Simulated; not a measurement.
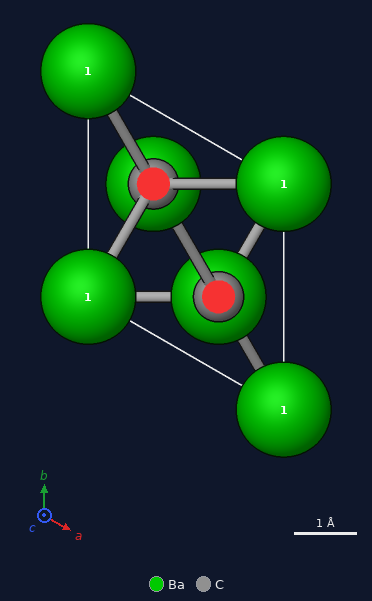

This is a relaxation of a crystal of BaC2 (a generated structure, set up in R-3m) (coarse preliminary run). The starting structure is drawn; red arrows show the displacements (the part carried along by the change of the cell is left out), magnified 3 times.

Style: ball-and-stick. Shown: the conventional cell (3 times the calculation's cell), along the c axis. Lengths and directions refer to the drawn axes.

Case: Ca → Ba, Si → C on all its sites, cell and atoms relaxed.

Method: DFT PBE, scalar-relativistic, plane waves, PAW. Set-up: plane-wave cutoff 420 eV; k-point mesh 6 × 6 × 6; occupations gaussian; smearing width 0.1 eV; no spin polarisation; cell and atoms relaxed; force threshold 0.05 eV/Å; at most 60 steps.

Q: Describe the change and its energy.

A: The largest moves relative to the cell, 0.34 Å, are those of C atoms. Ba stays in place. The drawn cell changes as follows: a = b 3.642 → 2.893 Å (−20.6 %), c 15.008 → 15.996 Å (+6.6 %); the volume changes by −32.7 %. Some distances before and after: Ba–Ba 3.642 → 2.893 Å, C–C 2.296 → 1.699 Å, Ba–C 2.962 → 2.822 Å, Ba–C 2.930 → 3.015 Å. Bond angles that change, for instance: Ba–C–Ba 76.8° → 57.3°, Ba–C–Ba 134.1° → 146.4°. The space group stays R-3m (No. 166). After 8 accepted moves (9 points after the start) the energy has fallen by 711 meV per atom. The largest force component goes from 1.3 to 0.0028 eV/Å. The pressure goes from −9.40 to −0.09 GPa. At 1 point the geometry stayed and the basis and grid were re-selected for the new cell (energy shift of 1.1 meV per atom at most each time).

Run time: the PBE cell relaxation behind this (3 atoms in its input) took 15 s of wall time on one thread (processor not recorded). The program was a development build.
